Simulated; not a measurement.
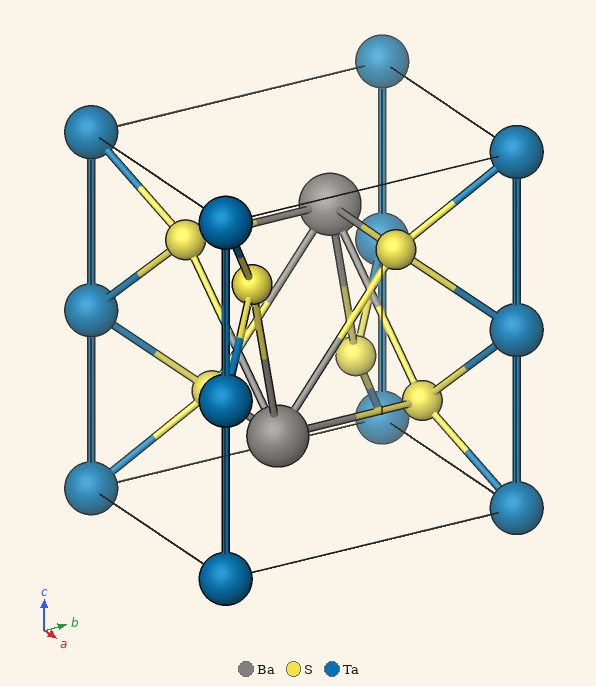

A ball-and-stick rendering, viewed slightly off an axis. The conventional unit cell is drawn as a box.

Bonding distances used: Ba–S up to 4.16 Å, S–Ta up to 3.14 Å, Ta–Ta up to 3.13 Å (cut-off distances).

> Formula?

BaTaS$_{3}$. The cell holds 2 Ba, 2 Ta, 6 S, counting shared atoms by their share.

> Which Bravais lattice does it have?

Primitive hexagonal.

> Which of the 230 space groups is it?

P6_3/mmc (No. 194), with Ba on 2d, S on 6h and Ta on 2a.

> Does the bonding give isolated units, chains, sheets or a framework?

With all bonds counted the structure is a three-dimensional framework. Leaving out the bonds to Ba, what remains is TaS3 chains along [001].

Note that this is a structure as deposited in the Crystallography Open Database, scaled to 103.4 % of the listed volume, and that it hasn't been relaxed. An electronic-structure calculation with the program was run on it.

The run behind this (10 atoms in its input) took 2.1 min of wall time on one thread (processor not recorded). The program was a development build.
